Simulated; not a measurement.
**What a change does: single-point calculation on Nb2O5**

System: Nb2O5 (7 atoms in the cell).
Method of run 1: DFT r2SCAN, scalar-relativistic, plane waves, PAW, no spin polarisation.

The structure derives from a Materials Project entry. Text and figures count atoms from 1; the logs count them from 0 in places.

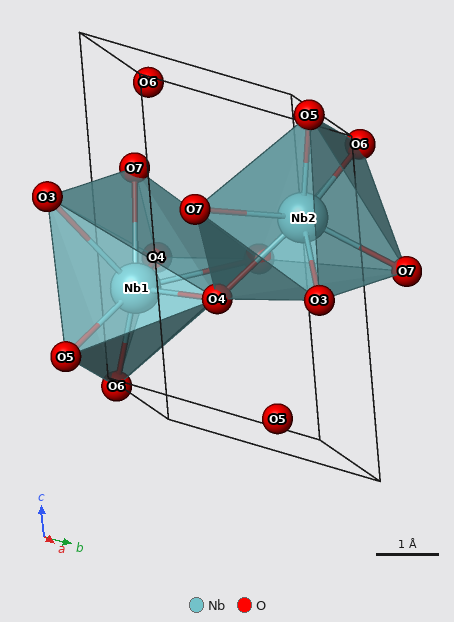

**Figure 1.** The input geometry (polyhedral view of the cell of the calculation, set on other vectors, seen slightly off an axis; polyhedra are completed across the faces of the cell; atoms are numbered from 1 in the order of the input). An atom can appear more than once, as a periodic image.

## Input file, run 1
```yaml
crystal:
  lattice:
    - [3.0452813652, -2.5762338274, 0.0038412839]
    - [3.0452813652, 2.5762338274, 0.0038412839]
    - [-2.7522754385, 0.0, 5.0637536399]
  atoms:
    - { symbol: Nb, position: [0.7696467672, 0.8487933227, 0.7055789379] }
    - { symbol: Nb, position: [0.1512066773, 0.2303532328, 0.2944210621] }
    - { symbol: O, position: [0.7182819471, 0.2817180529, 0.5] }
    - { symbol: O, position: [0.2046723225, 0.5981801027, 0.6299297582] }
    - { symbol: O, position: [0.1137999754, 0.2378096394, 0.9634376998] }
    - { symbol: O, position: [0.7621903606, 0.8862000246, 0.0365623002] }
    - { symbol: O, position: [0.363079372, 0.7902030995, 0.3530010777] }
basis:
  ecutwfc: 500
kpoints:
  mp_grid: { grid: [8, 8, 6] }
hamiltonian:
  xc: r2scan
scf:
  occupations: { method: gaussian, width: 0.05 }
output:
  forces: true
  stress: true
  eigenvalues: true
```

Launched with:
```bash
dft run input.yaml --threads 2 --pin off --max-ram 5120MiB --backend cpu --events-out ev --progress --plain --runs-dir out
```

Hardware: 2 threads of Intel Xeon @ 2.50GHz (Skylake/Cascade Lake), 189 GiB of memory available, shared host.

## Output, shortened to warnings, some set-up lines, iterations and results (run 1)
```
Basis set: ecut = 500 eV, 2031 PW (Γ), exchange–correlation on 120×120×180 points (64 copies of the dense FFT grid, shifted against one another)
Symmetry: 1 space group operations
k-points: 196 of 384 (time reversal used)
Initial density: superposition of atomic densities (neutral atoms: chi_scale 0, normalization atom), corrected by the library's trained network
[...]
SCF iter   1: F=—  HF=-11974.684504 eV  |F-HF|=—  |Δ(HF+E_count)|=         —  Δρ=2.13e-2  dr2=4.44e-1  dr2_τ=5.47e-1  ethr=1.77e-3  ⟨swp⟩=6.1  Hψ=27932  notcnv=0
SCF iter   2: F=—  HF=-11974.721853 eV  |F-HF|=—  |Δ(HF+E_count)|=   3.73e-2  Δρ=9.69e-3  dr2=2.52e-2  dr2_τ=2.75e-2  ethr=7.93e-4  ⟨swp⟩=3.0  Hψ=13384  notcnv=0  defer=336
SCF iter   3: F=—  HF=-11974.722376 eV  |F-HF|=—  |Δ(HF+E_count)|=   5.23e-4  Δρ=4.33e-3  dr2=6.84e-3  dr2_τ=6.68e-4  ethr=4.50e-5  ⟨swp⟩=2.0  Hψ=11479  notcnv=0  defer=140
SCF iter   4: F=—  HF=-11974.722904 eV  |F-HF|=—  |Δ(HF+E_count)|=   5.28e-4  Δρ=1.33e-3  dr2=6.35e-4  dr2_τ=8.71e-5  ethr=1.22e-5  ⟨swp⟩=2.9  Hψ=12448  notcnv=0  defer=140
SCF iter   5: F=—  HF=-11974.723013 eV  |F-HF|=—  |Δ(HF+E_count)|=   1.09e-4  Δρ=4.19e-4  dr2=1.11e-4  dr2_τ=1.81e-5  ethr=1.13e-6  ⟨swp⟩=2.0  Hψ=9796  notcnv=0  defer=140
SCF iter   6: F=—  HF=-11974.723009 eV  |F-HF|=—  |Δ(HF+E_count)|=   4.03e-6  Δρ=9.32e-5  dr2=8.19e-6  dr2_τ=7.08e-7  ethr=1.97e-7  ⟨swp⟩=2.0  Hψ=9422  notcnv=0  defer=140
SCF iter   7: F=—  HF=-11974.723012 eV  |F-HF|=—  |Δ(HF+E_count)|=   3.06e-6  Δρ=4.17e-5  dr2=1.36e-6  dr2_τ=1.85e-7  ethr=1.46e-8  ⟨swp⟩=2.5  Hψ=11255  notcnv=0  defer=140
SCF iter   8: F=—  HF=-11974.723012 eV  |F-HF|=—  |Δ(HF+E_count)|=   2.30e-8  Δρ=1.76e-5  dr2=2.62e-7  dr2_τ=2.98e-8  ethr=2.43e-9  ⟨swp⟩=2.0  Hψ=9523  notcnv=0  defer=140
SCF iter   9: F=-11974.723012 eV  HF=-11974.723012 eV  |F-HF|=7.09e-10  |Δ(HF+E_count)|=   8.08e-9  Δρ=4.89e-6  dr2=1.56e-8  dr2_τ=2.34e-9  ethr=1.79e-10  ⟨swp⟩=7.1  Hψ=24051 …
SCF 1 converged in 9 iterations: F = -11974.723012 eV  dr2 = 1.56e-8
SCF converged after 9 iterations
Free energy (F): -11974.723012 eV
Harris-Foulkes:  -11974.723012 eV  (|F-HF|=7.09e-10)
Internal energy: -11974.723012 eV  (E = F + TS)
E sigma→0 (E₀):  -11974.723012 eV
Fermi energy:    11.006453 eV
--- Per-component energies (eV) ---
  E_band       = -347.950094
  E_kinetic    = 1668.077365
  E_local      = -3620.414527  (includes V_loc(G=0)·N_el)
  E_nonlocal   = 466.308642
  E_hartree    = 1236.356461
  E_xc         = -707.365111
  E_vxc        = -1002.320613  (∫ρ·V_xc dr)
  E_paw        = -6976.272809  (= ΣΔE_a)
  E_vpaw       = -395.478290  (= ΣTr[D̂ρ^β])
  E_aug_tail   = 0.005068  (compensation charges beyond the density's cutoff)
  E_vtau       = 63.159619  (kinetic-family band-sum trace: ∫τ·v_τ [+ j·A + Jᵃ·Aᵃ] dr)
  E_ewald      = -4040.873535
  E_core_change = -0.544566  (= ΣΔE_core)
  E_smearing   = -0.000000  (= −TS)
  E_closure    = -0.000000  (closes the sum)
  Σ components = -11974.723012   (vs F -11974.723012, Δ=0.00e0)
--- Forces (eV/Å), atoms counted from 1 ---
  atom   1  Nb    -0.09041541    -0.41488993    -0.14545283
  atom   2  Nb    -0.41197556    -0.71167029    -0.67708910
  atom   3  O     -0.44060038    -0.03774577    -0.15604378
  atom   4  O      1.07128942     1.46175923     2.22266732
  atom   5  O      0.09796756    -0.24847380    -0.84117064
  atom   6  O     -0.19165485     0.07210764    -0.61049511
  atom   7  O     -0.03461693    -0.12121774     0.20761729
  max |Σ_I F_I| component: 1.31e-4 eV/Å
--- Stress (GPa, compression-positive) ---
        3.225388      -0.348404       0.608081
       -0.348402      -0.306135       0.917970
        0.608086       0.917973       3.045934
  P = ⅓ Tr σ = 1.9884 GPa (19.884 kbar)
```

Run 2 used a changed input.

## The two runs side by side

```tsv
quantity	run 1	run 2
outcome	converged	converged
free energy per atom (eV)	−1710.6747	−1710.6159
gap on the mesh (eV)	2.19	2.38
pressure (GPa)	1.99	1.07
largest force (eV/Å)	2.868	3.909
SCF iterations	9	9
irreducible k-points	196	196
plane waves at Γ	2031	2031
wall time (shared host)	89 s	87 s
```

Which change of the input explains these differences?

The change (lines with − go, lines with + come):
```diff
-    - { symbol: O, position: [0.2046723225, 0.5981801027, 0.6299297582] }
+    - { symbol: O, position: [0.2200460566, 0.7144016785, 0.6811372506] }
```

With the same functional and potentials, run 2 lies 58.8 meV per atom higher. The gap on the mesh goes from 2.19 to 2.38 eV. The pressure goes from 1.99 to 1.07 GPa. The largest force goes from 2.868 to 3.909 eV/Å. The number of SCF iterations is the same.

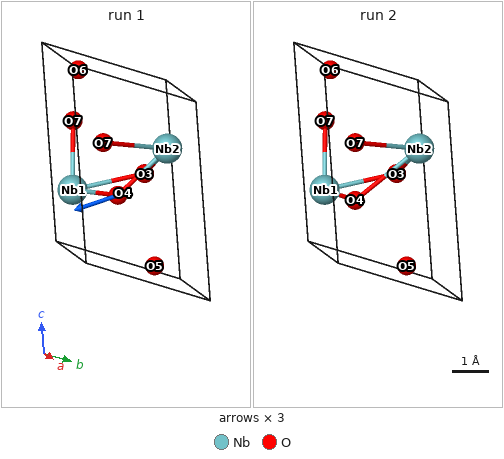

**Figure 2.** The two input geometries at one scale (ball-and-stick view of the cell of the calculation, set on other vectors, seen slightly off an axis). The blue arrows on the first give the shifts of the atoms relative to the cell, magnified 3 times. O4 moves most: 0.45 Å. Nb stays in place. The lattice vectors keep their values. Among the contacts that change: Nb2–O4 1.918 → 2.318 Å, Nb1–O4 2.446 → 2.285 Å.

## Output, shortened to warnings, some set-up lines, iterations and results (run 2)
```
Basis set: ecut = 500 eV, 2031 PW (Γ), exchange–correlation on 120×120×180 points (64 copies of the dense FFT grid, shifted against one another)
Symmetry: 1 space group operations
k-points: 196 of 384 (time reversal used)
Initial density: superposition of atomic densities (neutral atoms: chi_scale 0, normalization atom), corrected by the library's trained network
[...]
SCF iter   1: F=—  HF=-11974.279577 eV  |F-HF|=—  |Δ(HF+E_count)|=         —  Δρ=2.18e-2  dr2=4.81e-1  dr2_τ=5.45e-1  ethr=1.77e-3  ⟨swp⟩=6.1  Hψ=27492  notcnv=0
SCF iter   2: F=—  HF=-11974.310980 eV  |F-HF|=—  |Δ(HF+E_count)|=   3.14e-2  Δρ=1.01e-2  dr2=2.95e-2  dr2_τ=3.08e-2  ethr=8.60e-4  ⟨swp⟩=3.0  Hψ=13333  notcnv=0  defer=387
SCF iter   3: F=—  HF=-11974.310923 eV  |F-HF|=—  |Δ(HF+E_count)|=   5.66e-5  Δρ=4.38e-3  dr2=7.26e-3  dr2_τ=6.93e-4  ethr=5.26e-5  ⟨swp⟩=2.0  Hψ=11375  notcnv=0  defer=191
SCF iter   4: F=—  HF=-11974.311462 eV  |F-HF|=—  |Δ(HF+E_count)|=   5.39e-4  Δρ=1.34e-3  dr2=7.92e-4  dr2_τ=1.15e-4  ethr=1.30e-5  ⟨swp⟩=2.7  Hψ=11988  notcnv=0  defer=191
SCF iter   5: F=—  HF=-11974.311518 eV  |F-HF|=—  |Δ(HF+E_count)|=   5.59e-5  Δρ=4.02e-4  dr2=1.12e-4  dr2_τ=1.92e-5  ethr=1.41e-6  ⟨swp⟩=2.0  Hψ=9913  notcnv=0  defer=191
SCF iter   6: F=—  HF=-11974.311527 eV  |F-HF|=—  |Δ(HF+E_count)|=   9.49e-6  Δρ=1.11e-4  dr2=1.42e-5  dr2_τ=1.15e-6  ethr=1.99e-7  ⟨swp⟩=2.0  Hψ=9410  notcnv=0  defer=191
SCF iter   7: F=—  HF=-11974.311531 eV  |F-HF|=—  |Δ(HF+E_count)|=   3.38e-6  Δρ=4.93e-5  dr2=2.01e-6  dr2_τ=2.75e-7  ethr=2.53e-8  ⟨swp⟩=2.0  Hψ=9487  notcnv=0  defer=191
SCF iter   8: F=—  HF=-11974.311531 eV  |F-HF|=—  |Δ(HF+E_count)|=   7.43e-8  Δρ=2.70e-5  dr2=5.57e-7  dr2_τ=6.82e-8  ethr=3.59e-9  ⟨swp⟩=2.0  Hψ=10189  notcnv=0  defer=191
SCF iter   9: F=-11974.311531 eV  HF=-11974.311531 eV  |F-HF|=2.56e-9  |Δ(HF+E_count)|=   4.22e-8  Δρ=6.22e-6  dr2=3.08e-8  dr2_τ=3.35e-9  ethr=1.79e-10  ⟨swp⟩=7.5  Hψ=29317  …
SCF 1 converged in 9 iterations: F = -11974.311531 eV  dr2 = 3.08e-8
SCF converged after 9 iterations
Free energy (F): -11974.311531 eV
Harris-Foulkes:  -11974.311531 eV  (|F-HF|=2.56e-9)
Internal energy: -11974.311531 eV  (E = F + TS)
E sigma→0 (E₀):  -11974.311531 eV
Fermi energy:    10.809305 eV
--- Per-component energies (eV) ---
  E_band       = -345.970390
  E_kinetic    = 1666.941935
  E_local      = -3591.337517  (includes V_loc(G=0)·N_el)
  E_nonlocal   = 466.761168
  E_hartree    = 1222.841544
  E_xc         = -707.008844
  E_vxc        = -1001.804915  (∫ρ·V_xc dr)
  E_paw        = -6976.164812  (= ΣΔE_a)
  E_vpaw       = -395.348672  (= ΣTr[D̂ρ^β])
  E_aug_tail   = 0.005103  (compensation charges beyond the density's cutoff)
  E_vtau       = 63.130170  (kinetic-family band-sum trace: ∫τ·v_τ [+ j·A + Jᵃ·Aᵃ] dr)
  E_ewald      = -4055.805541
  E_core_change = -0.544566  (= ΣΔE_core)
  E_smearing   = -0.000000  (= −TS)
  E_closure    = -0.000000  (closes the sum)
  Σ components = -11974.311531   (vs F -11974.311531, Δ=0.00e0)
--- Forces (eV/Å), atoms counted from 1 ---
  atom   1  Nb     0.06159764     0.91257122     0.28085540
  atom   2  Nb     0.46871775     0.54834450    -0.27387476
  atom   3  O      0.60882571     0.11411491     0.31089127
  atom   4  O     -1.34766787    -2.40185587    -2.77436858
  atom   5  O     -0.04749360     0.98114241     1.76503097
  atom   6  O      0.35955233    -0.18048017     0.96763747
  atom   7  O     -0.10353754     0.02605666    -0.27617993
  max |Σ_I F_I| component: 1.06e-4 eV/Å
--- Stress (GPa, compression-positive) ---
       -3.692079      -1.082682       0.248095
       -1.082684       5.543450       1.620069
        0.248097       1.620069       1.370137
  P = ⅓ Tr σ = 1.0738 GPa (10.738 kbar)
```
